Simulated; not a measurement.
## Single-point calculation of Si$_{6}$O$_{11}$ (part 1 of 2)

System: Si$_{6}$O$_{11}$ (slab, 17 atoms in the cell).
Method: DFT PBE, scalar-relativistic, plane waves, PAW, no spin polarisation.

The structure derives from an entry of the Crystallography Open Database. It belongs to a series of runs on one base structure; here: smearing: ['fixed', 0]. Figures and captions count atoms from 1; the log counts them from 0 in places.

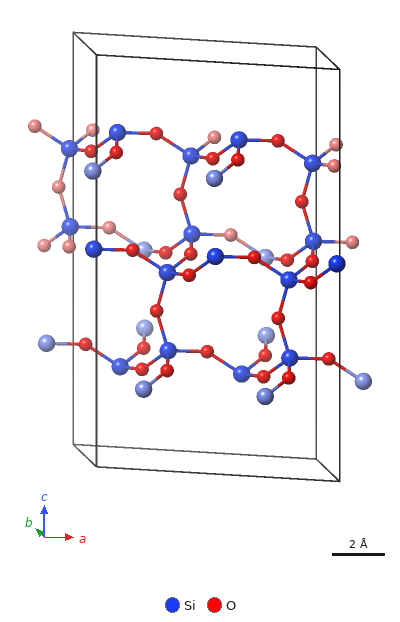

Fig. 1: The input geometry (ball-and-stick view of the 2 × 1 repeat of the cell, with the vacuum cut short, seen slightly off an axis; neighbours outside the cell are drawn fainter). An atom can appear more than once, as a periodic image. Near neighbours in the periodic cell (some may lie outside the picture): Si has 3 O at 1.63 Å; O has 2 Si at 1.63 Å; Si has 4 O at 1.63 Å.

Input file:
```yaml
crystal:
  lattice:
    - [5.026738673, 0.0, 0.0]
    - [-2.5133693365, 4.4641491366, 0.0]
    - [0.0, 0.0, 24.3472692674]
  atoms:
    - { symbol: Si, position: [0.3169824624, 0.6339649248, 0.308042759] }
    - { symbol: O, position: [0.4524393083, 0.4048786167, 0.3136715802] }
    - { symbol: O, position: [0.5736165494, 0.9632105404, 0.3293713414] }
    - { symbol: O, position: [0.010771232, 0.5215424641, 0.3450711025] }
    - { symbol: Si, position: [0.646228078, 0.292456156, 0.3506999237] }
    - { symbol: O, position: [0.5480852222, 0.2801930028, 0.4146856707] }
    - { symbol: Si, position: [0.6339649248, 0.2679298496, 0.4786714177] }
    - { symbol: O, position: [0.7694217707, 0.0388435415, 0.4843002389] }
    - { symbol: O, position: [0.8905990118, 0.5971754652, 0.5] }
    - { symbol: O, position: [0.3277536944, 0.1555073889, 0.5156997611] }
    - { symbol: Si, position: [0.9632105404, 0.9264210808, 0.5213285823] }
    - { symbol: O, position: [0.8650676846, 0.9141579276, 0.5853143293] }
    - { symbol: Si, position: [0.9509473872, 0.9018947744, 0.6493000763] }
    - { symbol: O, position: [0.0864042331, 0.6728084663, 0.6549288975] }
    - { symbol: O, position: [0.2075814742, 0.23114039, 0.6706286586] }
    - { symbol: O, position: [0.6447361568, 0.7894723137, 0.6863284198] }
    - { symbol: Si, position: [0.2801930028, 0.5603860056, 0.691957241] }
basis:
  ecutwfc: 420
kpoints:
  mp_grid: { grid: [6, 6, 1] }
hamiltonian:
  xc: pbe
scf:
  occupations: { method: fixed }
  max_iter: 94
output:
  forces: true
  stress: true
  eigenvalues: true
efield:
  axis: 3
  dipole_correction: true
  ramp_width: 0.04
```

Launched with:
```bash
dft run input.yaml --threads 2 --pin off --max-ram 5120MiB --backend cpu --events-out ev --progress --plain --runs-dir out
```

What the program printed:
```
Engine: dft, aarch64-unknown-linux-gnu
Pseudopotentials: kind: paw
Pseudopotential: Si, paw, valence charge 4, recommended cutoff 420 eV (normal), Si.paw
Pseudopotential: O, paw, valence charge 6, recommended cutoff 420 eV (normal), O.paw
Functional definition: PBE
  parameter kappa = 0.804
  parameter beta = 0.06672455060314922
  exchange = pbe_x(kappa = kappa, mu = beta*pi^2/3)
  correlation = pbe_c(beta = beta)
Crystal: 17 atoms, lattice volume = 546.355 Å³
Basis set: ecut = 420 eV, 10751 PW (Γ), exchange–correlation on 72×72×360 points (8 copies of the dense FFT grid, shifted against one another)
Bands: 62, of which v1, the nominal top of the filled ones, is band 45 counted from 1 (44 counted from 0)
Symmetry: 1 space group operations
k-points: 20 of 36 (time reversal used)
Non-local potential: Si, projectors of the file, l = 0: 2, l = 1: 2, l = 2: 2
Non-local potential: O, projectors of the file, l = 0: 2, l = 1: 2, l = 2: 1
PAW form: soft (Blöchl's): semilocal exchange-correlation on the pseudo side does not see the compensation charge
PAW one-centre angular grid: Si, 110 points (default); XC on 64 Gauss nodes
PAW one-centre angular grid: O, 110 points (default); XC on 64 Gauss nodes
Initial density: superposition of atomic densities (neutral atoms: chi_scale 0, normalization atom), corrected by the library's trained network
Initial wavefunctions: pseudopotential atomic-orbital guess
Functional: x = pbe(κ = 0.804, μ = 0.2195149727645171), c = pbe(β = 0.06672455060314922)
SCF iter   1: F=—  HF=-10070.584623 eV  |F-HF|=—  |Δ(HF+E_count)|=         —  Δρ=1.92e-3  dr2=2.25e-2  ethr=1.77e-3  p=-0.000 e·Å  D=-3.28e-14 V/Å  ΔV_dip=0.00 eV  dr2_dipole=1.44e-5  V_vac-E_F(+/−)=4.75/4.75 eV  ⟨swp⟩=5.0  Hψ=5084  notcnv=0  defer=292
efield: sawtooth ramp at fractional position 0.9800 (placed from the atoms, in the widest stretch of the axis that holds none; the zero of the levels goes with the place), width 0.0400; the density the first Hamiltonian is built on has a dipole p = -0.000 e·Å; the dipole correction subtracts the counter field D = -3.28e-14 V/Å, which shifts the + side's vacuum level by +0.00 eV against the − side's; the planar-averaged density in the ramp window peaks in size at 1.4e-5 e/Å³
preconditioner: auto → Resta (q_TF=auto, 2.020 Å⁻¹)  ε∞=2.0  [insulator: Δε(μ)=0.000 eV  Ē_g=15.445 eV  n_scr=80 (ndim 8)  ℏωp=15.1 eV  f_vac=0.549  ε∞_Penn≈2.0  vacuum switching on, ρ_ref=1.7e-2 e/Å³]
SCF iter   2: F=—  HF=-10070.591797 eV  |F-HF|=—  |Δ(HF+E_count)|=   7.17e-3  Δρ=5.38e-3  dr2=1.95e0  ethr=2.50e-5  p=-0.003 e·Å  D=-9.59e-4 V/Å  ΔV_dip=0.02 eV  dr2_dipole=1.55e0  V_vac-E_F(+/−)=4.72/4.70 eV  ⟨swp⟩=3.0  Hψ=2329  notcnv=0  defer=300  κ⁻¹=1.0e0(r=1)
density mixer auto → broyden: gapped, with many states about μ (density of states about μ 0.47 of a free-electron gas's, 80 screened modes)
SCF iter   3: F=—  HF=-10070.597377 eV  |F-HF|=—  |Δ(HF+E_count)|=   5.58e-3  Δρ=8.14e-3  dr2=4.55e0  ethr=2.50e-5  p=0.005 e·Å  D=1.53e-3 V/Å  ΔV_dip=-0.04 eV  dr2_dipole=3.61e0  V_vac-E_F(+/−)=4.70/4.73 eV  ⟨swp⟩=1.1  Hψ=1001  notcnv=0  defer=299  κ⁻¹=5.6e-4(r=2)
SCF iter   4: F=—  HF=-10070.588410 eV  |F-HF|=—  |Δ(HF+E_count)|=   8.97e-3  Δρ=1.70e-3  dr2=1.84e-1  ethr=2.50e-5  p=0.000 e·Å  D=6.41e-5 V/Å  ΔV_dip=-0.00 eV  dr2_dipole=1.44e-1  V_vac-E_F(+/−)=4.69/4.69 eV  ⟨swp⟩=2.0  Hψ=1040  notcnv=0  defer=300  κ⁻¹=4.7e-5(r=3)
SCF iter   5: F=—  HF=-10070.590028 eV  |F-HF|=—  |Δ(HF+E_count)|=   1.62e-3  Δρ=3.63e-3  dr2=9.02e-1  ethr=2.50e-5  p=0.000 e·Å  D=1.64e-5 V/Å  ΔV_dip=-0.00 eV  dr2_dipole=7.13e-1  V_vac-E_F(+/−)=4.67/4.67 eV  ⟨swp⟩=2.0  Hψ=1034  notcnv=0  defer=300  κ⁻¹=1.3e-5(r=4)
SCF iter   6: F=—  HF=-10070.588977 eV  |F-HF|=—  |Δ(HF+E_count)|=   1.05e-3  Δρ=1.72e-3  dr2=2.03e-1  ethr=2.50e-5  p=0.001 e·Å  D=2.40e-4 V/Å  ΔV_dip=-0.01 eV  dr2_dipole=1.60e-1  V_vac-E_F(+/−)=4.67/4.67 eV  ⟨swp⟩=1.0  Hψ=1000  notcnv=0  defer=286  κ⁻¹=1.5e-6(r=5)
SCF iter   7: F=—  HF=-10070.589131 eV  |F-HF|=—  |Δ(HF+E_count)|=   1.55e-4  Δρ=2.26e-3  dr2=3.45e-1  ethr=2.50e-5  p=0.000 e·Å  D=1.39e-4 V/Å  ΔV_dip=-0.00 eV  dr2_dipole=2.71e-1  V_vac-E_F(+/−)=4.67/4.67 eV  ⟨swp⟩=1.0  Hψ=1000  notcnv=0  defer=259  κ⁻¹=3.1e-7(r=6)
SCF iter   8: F=—  HF=-10070.588975 eV  |F-HF|=—  |Δ(HF+E_count)|=   1.57e-4  Δρ=1.63e-3  dr2=1.79e-1  ethr=2.50e-5  p=0.000 e·Å  D=3.99e-5 V/Å  ΔV_dip=-0.00 eV  dr2_dipole=1.40e-1  V_vac-E_F(+/−)=4.67/4.67 eV  ⟨swp⟩=1.0  Hψ=1000  notcnv=0  defer=247  κ⁻¹=4.8e-8(r=7)
SCF iter   9: F=—  HF=-10070.588929 eV  |F-HF|=—  |Δ(HF+E_count)|=   4.58e-5  Δρ=1.34e-3  dr2=1.21e-1  ethr=2.50e-5  p=-0.000 e·Å  D=-1.19e-4 V/Å  ΔV_dip=0.00 eV  dr2_dipole=9.51e-2  V_vac-E_F(+/−)=4.67/4.67 eV  ⟨swp⟩=1.0  Hψ=1000  notcnv=0  defer=245  κ⁻¹=8.4e-9(r=8)
SCF iter  10: F=—  HF=-10070.589022 eV  |F-HF|=—  |Δ(HF+E_count)|=   9.34e-5  Δρ=1.80e-3  dr2=2.16e-1  ethr=2.50e-5  p=-0.001 e·Å  D=-2.06e-4 V/Å  ΔV_dip=0.01 eV  dr2_dipole=1.70e-1  V_vac-E_F(+/−)=4.68/4.67 eV  ⟨swp⟩=1.0  Hψ=1000  notcnv=0  defer=240  κ⁻¹=4.5e-9(r=8)
SCF iter  11: F=—  HF=-10070.588998 eV  |F-HF|=—  |Δ(HF+E_count)|=   2.43e-5  Δρ=1.72e-3  dr2=1.98e-1  ethr=2.50e-5  p=-0.000 e·Å  D=-1.11e-4 V/Å  ΔV_dip=0.00 eV  dr2_dipole=1.56e-1  V_vac-E_F(+/−)=4.67/4.67 eV  ⟨swp⟩=1.0  Hψ=1000  notcnv=0  defer=240  κ⁻¹=1.9e-9(r=8)
SCF iter  12: F=—  HF=-10070.588899 eV  |F-HF|=—  |Δ(HF+E_count)|=   9.88e-5  Δρ=5.69e-4  dr2=2.15e-2  ethr=2.50e-5  p=-0.000 e·Å  D=-1.54e-5 V/Å  ΔV_dip=0.00 eV  dr2_dipole=1.69e-2  V_vac-E_F(+/−)=4.67/4.67 eV  ⟨swp⟩=1.0  Hψ=1000  notcnv=0  defer=240  κ⁻¹=1.8e-9(r=8)
SCF iter  13: F=—  HF=-10070.588905 eV  |F-HF|=—  |Δ(HF+E_count)|=   6.04e-6  Δρ=1.02e-3  dr2=6.92e-2  ethr=2.39e-5  p=-0.000 e·Å  D=-4.75e-5 V/Å  ΔV_dip=0.00 eV  dr2_dipole=5.41e-2  V_vac-E_F(+/−)=4.67/4.67 eV  ⟨swp⟩=1.0  Hψ=1000  notcnv=0  defer=240  κ⁻¹=1.6e-9(r=8)
SCF iter  14: F=—  HF=-10070.588895 eV  |F-HF|=—  |Δ(HF+E_count)|=   1.02e-5  Δρ=1.46e-4  dr2=1.40e-3  ethr=2.39e-5  p=-0.000 e·Å  D=-8.84e-6 V/Å  ΔV_dip=0.00 eV  dr2_dipole=1.10e-3  V_vac-E_F(+/−)=4.67/4.67 eV  ⟨swp⟩=1.0  Hψ=1000  notcnv=0  defer=240  κ⁻¹=1.2e-9(r=8)
SCF iter  15: F=—  HF=-10070.588897 eV  |F-HF|=—  |Δ(HF+E_count)|=   1.87e-6  Δρ=6.87e-4  dr2=3.11e-2  ethr=1.56e-6  p=-0.000 e·Å  D=-1.52e-5 V/Å  ΔV_dip=0.00 eV  dr2_dipole=2.44e-2  V_vac-E_F(+/−)=4.67/4.67 eV  ⟨swp⟩=1.0  Hψ=1000  notcnv=0  defer=240  κ⁻¹=2.4e-10(r=8)
SCF iter  16: F=—  HF=-10070.588903 eV  |F-HF|=—  |Δ(HF+E_count)|=   6.44e-6  Δρ=1.03e-3  dr2=7.03e-2  ethr=1.56e-6  p=0.000 e·Å  D=4.16e-5 V/Å  ΔV_dip=-0.00 eV  dr2_dipole=5.50e-2  V_vac-E_F(+/−)=4.67/4.67 eV  ⟨swp⟩=1.0  Hψ=1000  notcnv=0  defer=240  κ⁻¹=1.8e-10(r=8)
SCF iter  17: F=—  HF=-10070.588898 eV  |F-HF|=—  |Δ(HF+E_count)|=   4.92e-6  Δρ=7.60e-4  dr2=3.81e-2  ethr=1.56e-6  p=0.000 e·Å  D=1.89e-5 V/Å  ΔV_dip=-0.00 eV  dr2_dipole=2.98e-2  V_vac-E_F(+/−)=4.67/4.67 eV  ⟨swp⟩=1.0  Hψ=1000  notcnv=0  defer=240  κ⁻¹=1.1e-10(r=8)
SCF iter  18: F=—  HF=-10070.588894 eV  |F-HF|=—  |Δ(HF+E_count)|=   4.05e-6  Δρ=2.74e-5  dr2=4.91e-5  ethr=1.56e-6  p=-0.000 e·Å  D=-9.07e-7 V/Å  ΔV_dip=0.00 eV  dr2_dipole=3.84e-5  V_vac-E_F(+/−)=4.67/4.67 eV  ⟨swp⟩=1.0  Hψ=1000  notcnv=0  defer=240  κ⁻¹=2.1e-10(r=8)
SCF iter  19: F=—  HF=-10070.588757 eV  |F-HF|=—  |Δ(HF+E_count)|=   1.37e-4  Δρ=1.42e-4  dr2=1.33e-3  ethr=5.46e-8  p=0.000 e·Å  D=2.48e-6 V/Å  ΔV_dip=-0.00 eV  dr2_dipole=1.04e-3  V_vac-E_F(+/−)=4.67/4.67 eV  ⟨swp⟩=1.0  Hψ=1240  notcnv=0  defer=240  κ⁻¹=4.5e-11(r=8)
SCF iter  20: F=—  HF=-10070.588757 eV  |F-HF|=—  |Δ(HF+E_count)|=   3.60e-8  Δρ=7.70e-5  dr2=3.91e-4  ethr=5.46e-8  p=0.000 e·Å  D=1.34e-6 V/Å  ΔV_dip=-0.00 eV  dr2_dipole=3.06e-4  V_vac-E_F(+/−)=4.67/4.67 eV  ⟨swp⟩=1.0  Hψ=1000  notcnv=0  defer=240  κ⁻¹=2.3e-11(r=8)
SCF iter  21: F=—  HF=-10070.588757 eV  |F-HF|=—  |Δ(HF+E_count)|=   1.40e-8  Δρ=3.15e-6  dr2=6.50e-7  ethr=5.46e-8  p=0.000 e·Å  D=3.43e-8 V/Å  ΔV_dip=-0.00 eV  dr2_dipole=5.08e-7  V_vac-E_F(+/−)=4.67/4.67 eV  ⟨swp⟩=1.0  Hψ=1000  notcnv=0  defer=240  κ⁻¹=7.9e-12(r=8)
SCF iter  22: F=—  HF=-10070.588757 eV  |F-HF|=—  |Δ(HF+E_count)|=  6.44e-10  Δρ=1.30e-5  dr2=1.11e-5  ethr=7.22e-10  p=0.000 e·Å  D=2.33e-7 V/Å  ΔV_dip=-0.00 eV  dr2_dipole=8.67e-6  V_vac-E_F(+/−)=4.67/4.67 eV  ⟨swp⟩=1.0  Hψ=1000  notcnv=0  defer=240  κ⁻¹=5.0e-12(r=8)
SCF iter  23: F=—  HF=-10070.588757 eV  |F-HF|=—  |Δ(HF+E_count)|=  3.07e-10  Δρ=7.11e-6  dr2=3.33e-6  ethr=7.22e-10  p=0.000 e·Å  D=1.29e-7 V/Å  ΔV_dip=-0.00 eV  dr2_dipole=2.61e-6  V_vac-E_F(+/−)=4.67/4.67 eV  ⟨swp⟩=1.0  Hψ=1000  notcnv=0  defer=240  κ⁻¹=1.9e-12(r=8)
SCF iter  24: F=—  HF=-10070.588757 eV  |F-HF|=—  |Δ(HF+E_count)|=  8.91e-11  Δρ=3.17e-6  dr2=6.64e-7  ethr=7.22e-10  p=0.000 e·Å  D=4.94e-8 V/Å  ΔV_dip=-0.00 eV  dr2_dipole=5.20e-7  V_vac-E_F(+/−)=4.67/4.67 eV  ⟨swp⟩=1.0  Hψ=1000  notcnv=0  defer=240  κ⁻¹=1.4e-12(r=8)
SCF iter  25: F=-10070.588757 eV  HF=-10070.588757 eV  |F-HF|=8.70e-8  |Δ(HF+E_count)|=  9.09e-11  Δρ=8.73e-7  dr2=5.03e-8  ethr=1.11e-10  p=0.000 e·Å  D=1.34e-8 V/Å  ΔV_dip=-0.00 eV  dr2_dipole=3.94e-8  V_vac-E_F(+/−)=4.67/4.67 eV  ⟨swp⟩=17.5  Hψ=8260  notcnv=0
SCF 1 converged in 25 iterations: F = -10070.588757 eV  dr2 = 5.03e-8
  greatest PAW one-centre occupation: 0.865 electrons in one spin orbital (limit 2), on the O atom at site 3 (counted from 0), in its partial waves of l = 0
```

Cost: the PBE single point behind this (17 atoms in its input) took 2.7 min of wall time on 2 threads of Arm Neoverse V1, with a peak memory of 1.2 GiB. The host was shared with other jobs. The program was a development build.
